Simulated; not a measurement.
# Run report: Ag16HCl, single-point calculation (part 1 of 2)

- system: Ag16HCl (slab, 18 atoms in the cell)
- method: DFT PBE, scalar-relativistic, plane waves, PAW, no spin polarisation

The structure derives from an entry of the Crystallography Open Database. It belongs to a series of runs on one base structure; here: the whole at its places in the relaxed adsorbed structure.

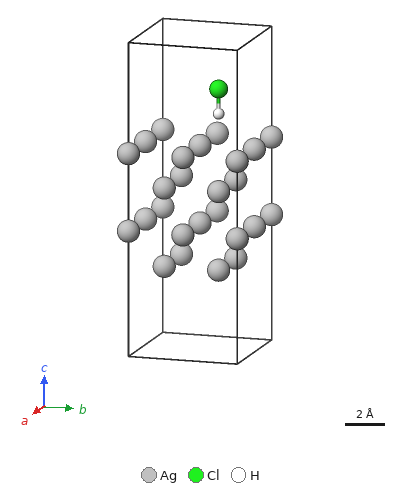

Fig. 1: The structure as given in the input (ball-and-stick view of the cell of the calculation, with the vacuum cut short, seen slightly off an axis).

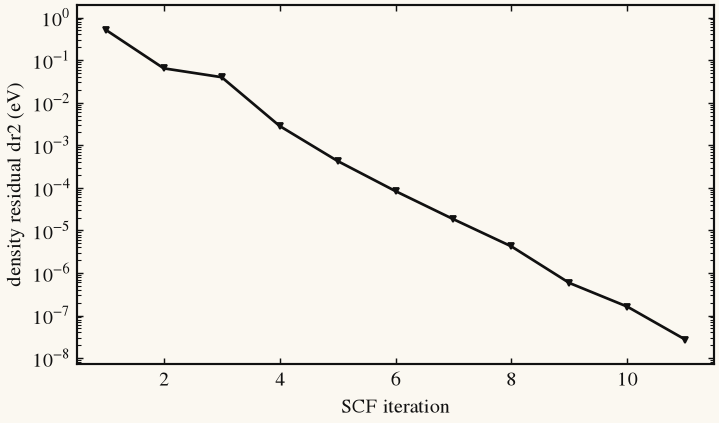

Fig. 2: Convergence of the self-consistent field: density residual dr2 against the SCF iteration. The residual falls at every step.

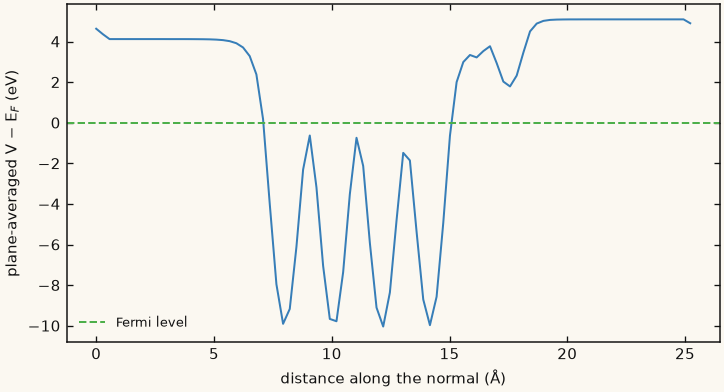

Fig. 3: Plane average of the electrostatic potential energy of an electron across the cell, from the Fermi level. The vacuum level lies 5.09 eV above the Fermi level on the upper side and 4.12 eV on the lower.

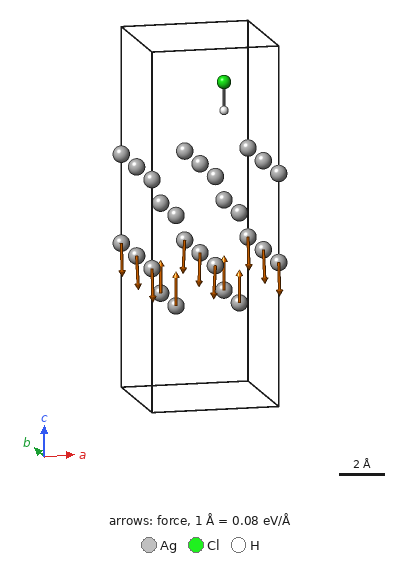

Fig. 4: Forces on the atoms as orange arrows (ball-and-stick view of the cell of the calculation, with the vacuum cut short, seen slightly off an axis); the smallest are left out. The largest act on Ag1, Ag4, Ag5, Ag6, Ag7, Ag8 (0.13 eV/Å); Ag2, Ag3 (0.12 eV/Å). Atoms are counted from 1 in the order of the input and aren't labelled in the picture. The geometry is not a stationary point of this energy.

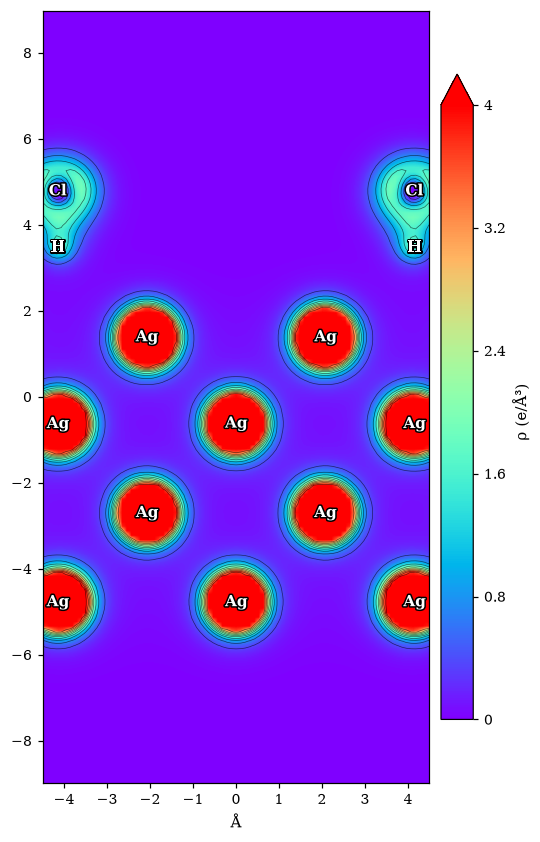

Fig. 5: Valence electron density on the (11̄0) plane of the calculation cell, a cut from vacuum to vacuum. Atoms in the plane: Ag, Cl and H. Cl–H (1.31 Å): ρ at the midpoint is about 1.9 e/Å³, with its minimum of 1.6 e/Å³ about 1.0 Å from Cl. Ag–Ag (2.89 Å): the density is about 0.21 e/Å³ at the midpoint. Ag–H (2.94 Å): the density is about 0.1 e/Å³ at the midpoint, with its minimum of 0.06 e/Å³ about 1.8 Å from Ag. Ag–Ag (2.93 Å): ρ is about 0.2 e/Å³ halfway. The density dies away to nearly zero in the vacuum. The plotted fields are those of the smooth pseudo-waves, so they aren't physical inside the PAW spheres.

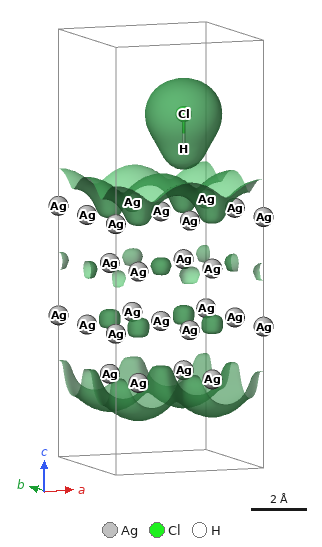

Fig. 6: Isosurface of the valence pseudo-density at 0.1 e/Å³ (green), seen slightly off an axis. Sticks mark near contacts. At this value the density is joined into sheets; it holds about 100 % of the electrons treated as valence (semicore included). It is pinched off along the Ag–H (2.94 Å) contacts. On the grid the lowest density along these lines, outside the cores, is 1.6 e/Å³ (Cl–H, 1.31 Å), 0.21 e/Å³ (Ag–Ag, 2.89 Å), 0.06 e/Å³ (Ag–H, 2.94 Å) and 0.2 e/Å³ (Ag–Ag, 2.93 Å).

These pictures come from the run below.

### Input file
```yaml
crystal:
  lattice:
    - [5.8650143192, 0.0, 0.0]
    - [0.0, 5.8650143192, 0.0]
    - [0.0, 0.0, 25.5035870953]
  atoms:
    - { symbol: Ag, position: [0.25, 0.25, 0.3136813645] }
    - { symbol: Ag, position: [0.25, 0.75, 0.3136813645] }
    - { symbol: Ag, position: [0.75, 0.25, 0.3136813645] }
    - { symbol: Ag, position: [0.75, 0.75, 0.3136813645] }
    - { symbol: Ag, position: [0.5, 0.5, 0.3949874055] }
    - { symbol: Ag, position: [0.5, 0.0, 0.3949874055] }
    - { symbol: Ag, position: [0.0, 0.5, 0.3949874055] }
    - { symbol: Ag, position: [0.0, 0.0, 0.3949874055] }
    - { symbol: Ag, position: [0.75, 0.75, 0.4761465745] }
    - { symbol: Ag, position: [0.75, 0.25, 0.4757593659] }
    - { symbol: Ag, position: [0.25, 0.75, 0.4757593659] }
    - { symbol: Ag, position: [0.25, 0.25, 0.4765380485] }
    - { symbol: Ag, position: [-0.0005115912, -0.0005115912, 0.5553102759] }
    - { symbol: Ag, position: [-0.0005115912, 0.5005115912, 0.5553102759] }
    - { symbol: Ag, position: [0.5005115912, -0.0005115912, 0.5553102759] }
    - { symbol: Ag, position: [0.5005115912, 0.5005115912, 0.5553102759] }
    - { symbol: Cl, position: [0.75, 0.75, 0.6884179857] }
    - { symbol: H, position: [0.75, 0.75, 0.6371348595] }
basis:
  ecutwfc: 420
kpoints:
  mp_grid: { grid: [3, 3, 1] }
hamiltonian:
  xc: pbe
scf:
  occupations: { method: gaussian, width: 0.1 }
output:
  forces: true
  eigenvalues: true
  write_density: true
  volumetric_format: npy
efield:
  axis: 3
  dipole_correction: true
  ramp_width: 0.04
```

Launched with:
```bash
dft run input.yaml --threads 4 --pin off --max-ram 10240MiB --backend cpu --events-out ev --progress --plain --runs-dir out
```

### The program's output
```
Engine: dft, x86_64-unknown-linux-gnu
Pseudopotentials: kind: paw
Pseudopotential: Ag, paw, valence charge 19, recommended cutoff 420 eV (normal), Ag.paw
Pseudopotential: Cl, paw, valence charge 7, recommended cutoff 420 eV (normal), Cl.paw
Pseudopotential: H, paw, valence charge 1, recommended cutoff 420 eV (normal), H.paw
Functional definition: PBE
  parameter kappa = 0.804
  parameter beta = 0.06672455060314922
  exchange = pbe_x(kappa = kappa, mu = beta*pi^2/3)
  correlation = pbe_c(beta = beta)
Crystal: 18 atoms, lattice volume = 877.282 Å³
Basis set: ecut = 420 eV, 17089 PW (Γ), exchange–correlation on 80×80×360 points (8 copies of the dense FFT grid, shifted against one another)
Bands: 188, of which v1, the nominal top of the filled ones, is band 156 counted from 1 (155 counted from 0)
Symmetry: 8 space group operations
Space group: P4mm (ITA 99), of the structure as read, at distance tolerance 9.6e-5 Å
k-points: 3 of 9
Non-local potential: Ag, projectors of the file, l = 0: 3, l = 1: 2, l = 2: 2, l = 3: 1
Non-local potential: Cl, projectors of the file, l = 0: 2, l = 1: 2, l = 2: 2
Non-local potential: H, projectors of the file, l = 0: 2, l = 1: 1
PAW form: soft (Blöchl's): semilocal exchange-correlation on the pseudo side does not see the compensation charge
PAW one-centre angular grid: Ag, 590 points (default); XC on 64 Gauss nodes
PAW one-centre angular grid: Cl, 110 points (default); XC on 64 Gauss nodes
PAW one-centre angular grid: H, 110 points (default); XC on 64 Gauss nodes
Initial density: superposition of atomic densities (neutral atoms: chi_scale 0, normalization atom), corrected by the library's trained network
Initial wavefunctions: pseudopotential atomic-orbital guess
Functional: x = pbe(κ = 0.804, μ = 0.2195149727645171), c = pbe(β = 0.06672455060314922)
SCF iter   1: F=—  HF=-122541.045314 eV  |F-HF|=—  |Δ(HF+E_count)|=         —  Δρ=1.50e-3  dr2=5.14e-1  ethr=1.77e-3  p=-0.131 e·Å  D=-2.70e-2 V/Å  ΔV_dip=0.69 eV  dr2_dipole=2.31e-1  V_vac-E_F(+/−)=4.81/4.13 eV  ⟨swp⟩=6.7  Hψ=2269  notcnv=0  defer=28
efield: sawtooth ramp at fractional position 0.9810 (placed from the atoms, in the widest stretch of the axis that holds none; the zero of the levels goes with the place), width 0.0400; the density the first Hamiltonian is built on has a dipole p = -0.131 e·Å; the dipole correction subtracts the counter field D = -2.70e-2 V/Å, which shifts the + side's vacuum level by +0.69 eV against the − side's; the planar-averaged density in the ramp window peaks in size at 1.8e-5 e/Å³
preconditioner: auto → LDOS  [metal: Δε(μ)=0.016 eV  Ē_g=8.844 eV  σ=0.100 eV  W_gap=0.09  n_scr=174 (ndim 8)  ℏωp=17.0 eV  f_vac=0.596  D(μ)=16.77/eV (n_scr^D=102)  β→1.0]
SCF iter   2: F=—  HF=-122541.038761 eV  |F-HF|=—  |Δ(HF+E_count)|=   6.55e-3  Δρ=1.17e-3  dr2=6.41e-2  ethr=1.65e-4  p=-0.194 e·Å  D=-4.00e-2 V/Å  ΔV_dip=1.02 eV  dr2_dipole=1.12e-2  V_vac-E_F(+/−)=5.11/4.09 eV  ⟨swp⟩=1.3  Hψ=652  notcnv=0  defer=51
SCF iter   3: F=—  HF=-122541.039959 eV  |F-HF|=—  |Δ(HF+E_count)|=   1.20e-3  Δρ=1.07e-3  dr2=3.97e-2  ethr=2.05e-5  p=-0.170 e·Å  D=-3.51e-2 V/Å  ΔV_dip=0.89 eV  dr2_dipole=1.64e-2  V_vac-E_F(+/−)=5.02/4.13 eV  ⟨swp⟩=2.0  Hψ=771  notcnv=0  defer=51
SCF iter   4: F=—  HF=-122541.036893 eV  |F-HF|=—  |Δ(HF+E_count)|=   3.07e-3  Δρ=3.52e-4  dr2=2.84e-3  ethr=1.27e-5  p=-0.190 e·Å  D=-3.92e-2 V/Å  ΔV_dip=1.00 eV  dr2_dipole=1.20e-4  V_vac-E_F(+/−)=5.11/4.11 eV  ⟨swp⟩=2.0  Hψ=769  notcnv=0  defer=51
SCF iter   5: F=—  HF=-122541.036612 eV  |F-HF|=—  |Δ(HF+E_count)|=   2.80e-4  Δρ=1.48e-4  dr2=4.27e-4  ethr=9.12e-7  p=-0.186 e·Å  D=-3.85e-2 V/Å  ΔV_dip=0.98 eV  dr2_dipole=2.41e-5  V_vac-E_F(+/−)=5.10/4.12 eV  ⟨swp⟩=2.0  Hψ=767  notcnv=0  defer=51
SCF iter   6: F=—  HF=-122541.036588 eV  |F-HF|=—  |Δ(HF+E_count)|=   2.45e-5  Δρ=6.68e-5  dr2=8.37e-5  ethr=1.37e-7  p=-0.185 e·Å  D=-3.82e-2 V/Å  ΔV_dip=0.97 eV  dr2_dipole=5.57e-7  V_vac-E_F(+/−)=5.09/4.12 eV  ⟨swp⟩=2.3  Hψ=767  notcnv=0  defer=51
SCF iter   7: F=—  HF=-122541.035945 eV  |F-HF|=—  |Δ(HF+E_count)|=   6.42e-4  Δρ=2.66e-5  dr2=1.83e-5  ethr=2.68e-8  p=-0.185 e·Å  D=-3.82e-2 V/Å  ΔV_dip=0.97 eV  dr2_dipole=1.52e-7  V_vac-E_F(+/−)=5.09/4.12 eV  ⟨swp⟩=2.0  Hψ=796  notcnv=0  defer=51
SCF iter   8: F=—  HF=-122541.035948 eV  |F-HF|=—  |Δ(HF+E_count)|=   2.42e-6  Δρ=1.55e-5  dr2=4.21e-6  ethr=5.87e-9  p=-0.185 e·Å  D=-3.81e-2 V/Å  ΔV_dip=0.97 eV  dr2_dipole=2.78e-7  V_vac-E_F(+/−)=5.09/4.12 eV  ⟨swp⟩=2.0  Hψ=796  notcnv=0  defer=51
SCF iter   9: F=—  HF=-122541.035948 eV  |F-HF|=—  |Δ(HF+E_count)|=   2.86e-7  Δρ=5.84e-6  dr2=5.83e-7  ethr=1.35e-9  p=-0.185 e·Å  D=-3.81e-2 V/Å  ΔV_dip=0.97 eV  dr2_dipole=2.83e-10  V_vac-E_F(+/−)=5.09/4.12 eV  ⟨swp⟩=2.0  Hψ=765  notcnv=0  defer=51
SCF iter  10: F=—  HF=-122541.035948 eV  |F-HF|=—  |Δ(HF+E_count)|=   2.12e-8  Δρ=3.63e-6  dr2=1.62e-7  ethr=1.87e-10  p=-0.185 e·Å  D=-3.81e-2 V/Å  ΔV_dip=0.97 eV  dr2_dipole=7.41e-10  V_vac-E_F(+/−)=5.09/4.12 eV  ⟨swp⟩=2.7  Hψ=775  notcnv=0  defer=51
SCF iter  11: F=-122541.035948 eV  HF=-122541.035948 eV  |F-HF|=2.41e-8  |Δ(HF+E_count)|=   8.93e-8  Δρ=1.31e-6  dr2=2.73e-8  ethr=3.21e-11  p=-0.185 e·Å  D=-3.81e-2 V/Å  ΔV_dip=0.97 eV  dr2_dipole=3.45e-10  V_vac-E_F(+/−)=5.09/4.12 eV  ⟨swp⟩=17.0  Hψ=3151  notcnv=0
SCF 1 converged in 11 iterations: F = -122541.035948 eV  dr2 = 2.73e-8
  greatest PAW one-centre occupation: 1.000 electrons in one spin orbital (limit 2), on the Ag atom at site 11 (counted from 0), in its partial waves of l = 0
SCF converged after 11 iterations
Free energy (F): -122541.035948 eV
Harris-Foulkes:  -122541.035948 eV  (|F-HF|=2.41e-8)
Internal energy: -122540.944699 eV  (E = F + TS)
E sigma→0 (E₀):  -122540.990324 eV
Entropy (-TS):   -0.091249 eV (-5.069 meV/atom)
Fermi energy:    2.532347 eV
Dipole field:    D = -0.038073 V/Å  (p = -0.184586 e·Å, saw-weighted, corrected)
Work function:   Φ+ = 5.0913 eV   Φ− = 4.1203 eV
Levels:          The Fermi level and band energies are counted from a zero that moves with the ramp; work functions are not
```

The PBE single point behind this (18 atoms in its input) took 6.4 s (wall time) on 4 threads of Intel Xeon 6975P-C (Granite Rapids), with a peak memory of 2.3 GiB. The host was shared, and the program was a development build.
